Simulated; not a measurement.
**Single-point calculation, with input and output: WO₃**

WO₃ (P6/mmm, 12 atoms in the cell), computed with DFT PBE, scalar-relativistic, plane waves, PAW, PAW set soft_1, no spin polarisation.

The structure derives from an entry of the Crystallography Open Database. Figures and captions count atoms from 1; the log counts them from 0 in places.

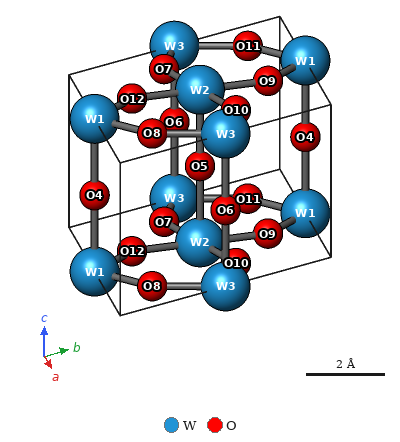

**Figure 1.** The structure (ball-and-stick view of the cell of the calculation, seen at an oblique angle; atoms are numbered from 1 in the order of the input). Near neighbours in the crystal (not all of them lie inside the picture): W has 6 O at 1.89 to 2.08 Å; O has 2 W at 1.89 to 2.08 Å.

### Key numbers

```csv
quantity,value
outcome,converged
space group (tolerance 0.01 Å),P6/mmm (191)
electrons treated,96
free energy,−36265.3669 eV
Fermi energy,4.984 eV
gap on the k-point mesh,0.45 eV
pressure,−4.12 GPa
largest force (length of the vector),1.306 eV/Å
hardware,"4 threads of Arm Neoverse V2, 24 GiB of memory available, shared host"
wall time,12 s (CPU time 45 s)
peak memory,0.86 GiB
```

### Remarks

Warnings of the run: the exchange-correlation potential is rough where the density is thin. Spin–orbit coupling is left out, which matters for W.

### Input file
```yaml
crystal:
  lattice:
    - [7.1447734321, 0.0, 0.0]
    - [-3.5723867161, 6.1875552964, 0.0]
    - [0.0, 0.0, 4.151113364]
  atoms:
    - { symbol: W, position: [0.5, 0.0, 0.0] }
    - { symbol: W, position: [0.5, 0.5, 0.0] }
    - { symbol: W, position: [0.0, 0.5, 0.0] }
    - { symbol: O, position: [0.5, 0.0, 0.5] }
    - { symbol: O, position: [0.5, 0.5, 0.5] }
    - { symbol: O, position: [0.0, 0.5, 0.5] }
    - { symbol: O, position: [0.2011227751, 0.4022455502, 0.0] }
    - { symbol: O, position: [0.7988772249, 0.2011227751, 0.0] }
    - { symbol: O, position: [0.5977544498, 0.7988772249, 0.0] }
    - { symbol: O, position: [0.7988772249, 0.5977544498, 0.0] }
    - { symbol: O, position: [0.2011227751, 0.7988772249, 0.0] }
    - { symbol: O, position: [0.4022455502, 0.2011227751, 0.0] }
basis:
  ecutwfc: 520.0
kpoints:
  mp_grid: { grid: [6, 6, 8] }
hamiltonian:
  xc: pbe
  pseudopotentials: { kind: paw, paw: { folder: soft_1 } }
scf:
  occupations: { method: gaussian, width: 0.05 }
output:
  forces: true
  stress: true
  eigenvalues: true
  write_density: true
  write_potential: true
  elf: true
  volumetric_format: npy
```

Launched with:
```bash
dft run input.yaml --threads 4 --pin off --max-ram 8192MiB --backend cpu --events-out ev --progress --plain --runs-dir out
```

### Output
```
Engine: dft, aarch64-unknown-linux-gnu
Pseudopotentials: kind: paw
Pseudopotential: W, paw, valence charge 14, recommended cutoff 420 eV (normal), [file]
Pseudopotential: O, paw, valence charge 6, recommended cutoff 420 eV (normal), [file]
Functional definition: PBE
  parameter kappa = 0.804
  parameter beta = 0.06672455060314922
  exchange = pbe_x(kappa = kappa, mu = beta*pi^2/3)
  correlation = pbe_c(beta = beta)
Crystal: 12 atoms, lattice volume = 183.515 Å³
Basis set: ecut = 520 eV, 4977 PW (Γ), exchange–correlation on 108×108×64 points (8 copies of the dense FFT grid, shifted against one another)
Bands: 60, of which v1, the nominal top of the filled ones, is band 48 counted from 1 (47 counted from 0)
Symmetry: 24 space group operations
Space group: P6/mmm (ITA 191), of the structure as read, at distance tolerance 5.7e-5 Å
k-points: 35 of 288
Non-local potential: W, projectors of the file, l = 0: 3, l = 1: 2, l = 2: 2, l = 3: 1
Non-local potential: O, projectors of the file, l = 0: 2, l = 1: 2, l = 2: 1
PAW form: soft (Blöchl's): semilocal exchange-correlation on the pseudo side does not see the compensation charge
PAW one-centre angular grid: W, 590 points (default); XC on 64 Gauss nodes
PAW one-centre angular grid: O, 110 points (default); XC on 64 Gauss nodes
Initial density: superposition of atomic densities (chi_scale 0.1, normalization cell, long waves kept (reshape's long-wave potential 0.08 eV rms))
Initial wavefunctions: pseudopotential atomic-orbital guess
Functional: x = pbe(κ = 0.804, μ = 0.2195149727645171), c = pbe(β = 0.06672455060314922)
SCF iter   1: F=—  HF=-36271.179359 eV  |F-HF|=—  |Δ(HF+E_count)|=         —  Δρ=1.23e-1  dr2=2.93e1  ethr=3.10e-3  ⟨swp⟩=6.1  Hψ=7468  notcnv=0
preconditioner: auto → Resta (q_TF=auto, 2.449 Å⁻¹)  ε∞=4.8  [insulator: Δε(μ)=2.491 eV  Ē_g=11.918 eV  σ=0.050 eV  W_gap=1.00  n_scr=44 (ndim 8)  ℏωp=23.3 eV  f_vac=0.183  D(μ)=0.00/eV (n_scr^D=0)  ε∞_Penn≈4.8]
SCF iter   2: F=—  HF=-36266.304051 eV  |F-HF|=—  |Δ(HF+E_count)|=    4.88e0  Δρ=6.81e-2  dr2=6.44e0  ethr=3.10e-3  ⟨swp⟩=3.9  Hψ=5760  notcnv=0  defer=136
preconditioner: auto → LDOS  [metal: Δε(μ)=0.017 eV  Ē_g=10.279 eV  σ=0.050 eV  W_gap=0.19  n_scr=44 (ndim 8)  ℏωp=23.3 eV  f_vac=0.200  D(μ)=2.70/eV (n_scr^D=8)  β→1.0]
SCF iter   3: F=—  HF=-36265.536292 eV  |F-HF|=—  |Δ(HF+E_count)|=   7.68e-1  Δρ=2.10e-2  dr2=1.10e0  ethr=3.10e-3  ⟨swp⟩=2.2  Hψ=3651  notcnv=0  defer=128
SCF iter   4: F=—  HF=-36265.379414 eV  |F-HF|=—  |Δ(HF+E_count)|=   1.57e-1  Δρ=5.64e-3  dr2=6.10e-2  ethr=1.14e-3  ⟨swp⟩=2.1  Hψ=3148  notcnv=0  defer=132
SCF iter   5: F=—  HF=-36265.367950 eV  |F-HF|=—  |Δ(HF+E_count)|=   1.15e-2  Δρ=1.46e-3  dr2=6.92e-3  ethr=6.35e-5  ⟨swp⟩=2.0  Hψ=3575  notcnv=0  defer=132
SCF iter   6: F=—  HF=-36265.366677 eV  |F-HF|=—  |Δ(HF+E_count)|=   1.27e-3  Δρ=5.05e-4  dr2=4.88e-4  ethr=7.21e-6  ⟨swp⟩=2.4  Hψ=2959  notcnv=0  defer=132
SCF iter   7: F=—  HF=-36265.366703 eV  |F-HF|=—  |Δ(HF+E_count)|=   2.68e-5  Δρ=1.43e-4  dr2=5.53e-5  ethr=5.09e-7  ⟨swp⟩=2.0  Hψ=2925  notcnv=0  defer=132
SCF iter   8: F=—  HF=-36265.366911 eV  |F-HF|=—  |Δ(HF+E_count)|=   2.08e-4  Δρ=3.09e-5  dr2=2.24e-6  ethr=5.76e-8  ⟨swp⟩=2.0  Hψ=2394  notcnv=0  defer=132
SCF iter   9: F=-36265.366911 eV  HF=-36265.366911 eV  |F-HF|=2.79e-8  |Δ(HF+E_count)|=   1.78e-7  Δρ=5.07e-6  dr2=5.14e-8  ethr=1.04e-10  ⟨swp⟩=14.2  Hψ=16274  notcnv=0
SCF 1 converged in 9 iterations: F = -36265.366911 eV  dr2 = 5.14e-8
  greatest PAW one-centre occupation: 1.000 electrons in one spin orbital (limit 2), on the W atom at site 2 (counted from 0), in its partial waves of l = 0
WARN: The input density's exchange-correlation potential varies sharply where the density is thin. Do not read a vacuum level from v_tot or v_xc, or from such a field of the output density. On a cell that repeats whose density bears no net charge and no dipole along the vacuum's axis use v_es (v_loc + v_h of the components); under efield.dipole_correction with no amplitude use v_es + v_field, which holds any external_charges[].barrier, or the levels of the report's work_function block, which leave it out; under a non-zero efield.amplitude the vacuum is tilted and has no level; on a cell that repeats and bears such a dipole with no correction it is tilted too, and efield.dipole_correction with no amplitude gives each side of its ramp a level where efield: is served; in a cell that repeats whose density bears a net charge (total_charge, or a fill off its count) it is curved and has none; of a slab under crystal.periodic whose density bears no net charge use v_es, which has a level on each side, short of where the two are joined; of another it falls or rises all the way out and has none; of a slab beside external_charges read slab_vacuum_level instead, which it has where they leave it neutral. The grid or the basis barely resolves most such structure, and the values can differ between equally converged runs; as a rule a tighter scf.convergence.dr2_threshold does not remove it. Where the density itself ripples (under the LDA too) a higher basis.ecutwfc lessens it. The files hold the spikes' plane waves up to the density's cutoff. Files: v_tot and the like, and their columns of v_z.tsv (output.write_potential); v_xc and the like, and their columns of v_comp_z.tsv (output.write_potential_components); where files of the output density stand in their place, no point of their own thin density is over the threshold below, and this is of outcome.potential() and, of a run that writes arrays (npy), the arrays of these names. Measured: with its Gaussian average of σ = 0.25 Å subtracted twice, the exchange-correlation potential is over 0.1 eV at 363 of the grid points where the equally averaged density (valence and model cores) is under 1e-3 e/Å³, and 1.76 eV at the most among them, at an averaged density of 3.1e-4 e/Å³. See output.write_potential in the manual, Limitations
SCF converged after 9 iterations
Free energy (F): -36265.366911 eV
Harris-Foulkes:  -36265.366911 eV  (|F-HF|=2.79e-8)
Internal energy: -36265.366911 eV  (E = F + TS)
E sigma→0 (E₀):  -36265.366911 eV
Fermi energy:    4.983656 eV
--- Per-component energies (eV) ---
  E_band       = -1185.407018
  E_kinetic    = 2739.455666
  E_local      = -9396.805820  (includes V_loc(G=0)·N_el)
  E_nonlocal   = 396.079887
  E_hartree    = 3720.527185
  E_xc         = -1431.359254
  E_vxc        = -1494.316559  (∫ρ·V_xc dr)
  E_paw        = -27193.423062  (= ΣΔE_a)
  E_vpaw       = -870.867210  (= ΣTr[D̂ρ^β])
  E_aug_tail   = 0.001997  (compensation charges beyond the density's cutoff)
  E_ewald      = -5099.843510
  E_smearing   = -0.000000  (= −TS)
  E_closure    = 0.000000  (closes the sum)
  Σ components = -36265.366911   (vs F -36265.366911, Δ=0.00e0)
--- Forces (eV/Å), atoms counted from 1 ---
  atom   1  W      0.00000000    -0.00000000    -0.00000000
  atom   2  W     -0.00000000    -0.00000000     0.00000000
  atom   3  W     -0.00000000     0.00000000     0.00000000
  atom   4  O      0.00000000    -0.00000000     0.00000000
  atom   5  O     -0.00000000     0.00000000     0.00000000
  atom   6  O     -0.00000000    -0.00000000     0.00000000
  atom   7  O     -0.00000000     1.30612520     0.00000000
  atom   8  O     -1.13113761     0.65306260    -0.00000000
  atom   9  O     -1.13113761    -0.65306260    -0.00000000
  atom  10  O      0.00000000    -1.30612520    -0.00000000
  atom  11  O      1.13113761    -0.65306260     0.00000000
  atom  12  O      1.13113761     0.65306260     0.00000000
  max |Σ_I F_I| component: 2.22e-16 eV/Å
--- Stress (GPa, compression-positive) ---
        9.940602      -0.000000      -0.000000
       -0.000000       9.940602       0.000000
       -0.000000       0.000000     -32.250695
  P = ⅓ Tr σ = -4.1232 GPa (-41.232 kbar)
--- Band table (eV; the first three rows and the last of 35) ---
  k-point 0: bands = ["-70.3975", "-70.3953", "-70.3953", "-34.7224", "-34.7146", "-34.7146", "-34.6157", "-34.5677", "-34.5677", "-34.3826", "-34.3726", "-34.3726", "-14.1231", "-13.6123", "-13.6123", "-12.1249", "-12.1249", "-11.9531", "-11.8182", "-11.7725", "-11.7725", "-2.6509", "-2.6509", "-2.3201", "-1.3429", "0.6051", "0.6051", "0.7609", "1.2671", "1.4951", "1.7837", "1.7837", "2.0614", "2.0614", "2.1557", "2.2196", "2.2196", "3.2458", "3.2458", "3.4027", "3.4027", "3.6281", "3.6434", "3.6450", "3.6450", "4.2665", "4.2817", "4.2817", "5.2038", "5.3731", "5.3731", "6.6973", "6.6973", "7.9702", "8.2842", "8.8636", "8.8636", "9.2464", "9.2464", "9.2746"]
  k-point 1: bands = ["-70.3975", "-70.3953", "-70.3953", "-34.7223", "-34.7144", "-34.7144", "-34.6156", "-34.5675", "-34.5675", "-34.3856", "-34.3756", "-34.3756", "-14.1140", "-13.6088", "-13.6088", "-12.1228", "-12.1228", "-11.9511", "-11.7318", "-11.6784", "-11.6784", "-2.6496", "-2.6496", "-2.3195", "-1.3368", "0.4328", "0.4328", "0.5265", "1.0574", "1.5069", "1.7701", "1.7701", "1.7953", "1.7953", "2.0970", "2.0970", "2.2718", "3.0681", "3.1174", "3.1174", "3.2431", "3.2431", "3.7518", "3.7873", "3.7956", "3.7956", "3.8914", "3.8914", "5.8188", "5.9322", "5.9322", "6.6989", "6.6989", "8.2627", "8.3723", "8.9314", "8.9314", "9.8470", "10.0461", "10.0461"]
  k-point 2: bands = ["-70.3975", "-70.3953", "-70.3953", "-34.7219", "-34.7141", "-34.7141", "-34.6153", "-34.5672", "-34.5672", "-34.3929", "-34.3827", "-34.3827", "-14.0933", "-13.6008", "-13.6008", "-12.1178", "-12.1178", "-11.9461", "-11.5094", "-11.4373", "-11.4373", "-2.6466", "-2.6466", "-2.3181", "-1.3222", "0.0904", "0.0904", "0.1113", "0.3591", "0.6806", "0.6806", "1.5424", "1.8252", "1.8252", "2.0933", "2.0933", "2.3357", "2.4145", "2.8755", "2.8755", "3.1095", "3.1344", "3.1344", "3.3381", "3.3381", "4.1438", "4.2876", "4.2876", "6.7029", "6.7029", "6.7105", "6.7930", "6.7930", "8.4599", "8.6281", "9.1311", "9.1311", "11.2326", "11.5277", "11.5277"]
  k-point 34: bands = ["-70.3965", "-70.3965", "-70.3954", "-34.6915", "-34.6809", "-34.6809", "-34.6282", "-34.6282", "-34.5896", "-34.3979", "-34.3979", "-34.3927", "-13.5294", "-13.5294", "-13.1220", "-12.7187", "-12.4558", "-12.4558", "-11.1057", "-11.1057", "-11.0556", "-1.6533", "-1.5970", "-1.5970", "-0.7734", "-0.7734", "-0.6769", "-0.0892", "-0.0820", "-0.0820", "0.1332", "0.1332", "0.5976", "0.5976", "0.9084", "0.9084", "1.0650", "1.1673", "1.4238", "3.3721", "3.3721", "3.6528", "3.7705", "3.7705", "4.0530", "4.5701", "4.5701", "4.5811", "7.0811", "7.9558", "7.9558", "8.0710", "8.3125", "8.3125", "8.8390", "8.8390", "8.8856", "13.0676", "13.0676", "13.2081"]
```

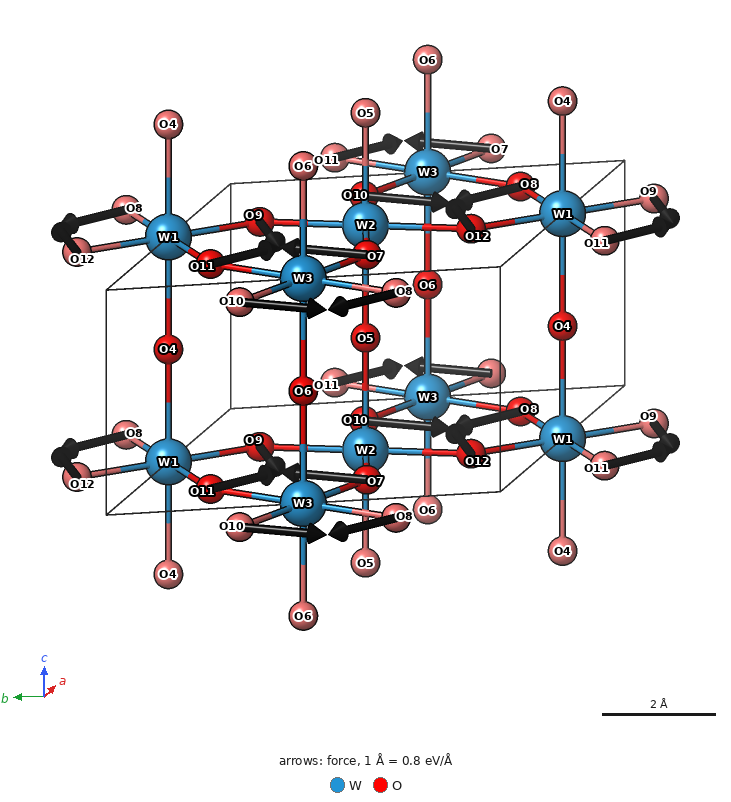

**Figure 2.** Forces on the atoms as black arrows (ball-and-stick view of the cell of the calculation, seen at an oblique angle; neighbours outside the cell are drawn fainter; atoms are numbered from 1 in the order of the input). The largest act on O7, O8, O9, O10, O11, O12 (1.31 eV/Å). The geometry is not a stationary point of this energy.

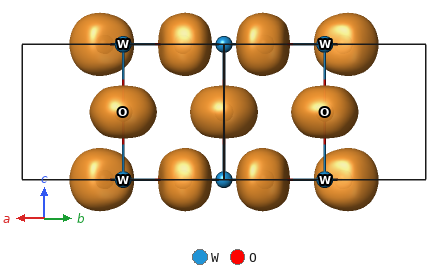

**Figure 3.** Isosurface of the ELF at 0.6 (orange), seen along [110]. Only the valence region is drawn (cores and ρ < 0.01 e/Å³ removed). Sticks mark near contacts. The outline is the cell set on symmetry axes. Along the contacts the grid gives the following. W–O (1.89 Å): the ELF peaks at about 0.80 in the valence shell of O, 0.5 Å from its nucleus, and drops to about 0.25 between the two atoms. W–O (2.08 Å): the ELF peaks at about 0.80 in the valence shell of O, 0.6 Å from its nucleus, and drops to about 0.20 between the two atoms. Core electrons are frozen (PAW), so the fields are smoothed inside the atomic spheres.

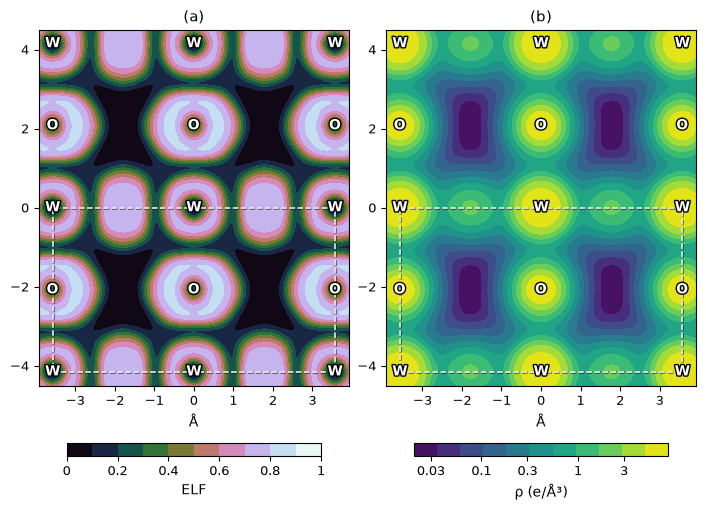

**Figure 4.** (a) electron localisation function; (b) valence pseudo-density on the (010) plane of the conventional cell. Atoms in the plane: W and O. W–O (2.08 Å): the density is about 0.72 e/Å³ at the midpoint; the ELF peaks at about 0.80 in the valence shell of O, 0.6 Å from its nucleus, and drops to about 0.20 between the two atoms. Away from the nuclei the density in this plane falls to 0.02 e/Å³ at its lowest. The strong features right at W lie inside the PAW spheres (semicore, d or f shells) and say nothing about bonding.
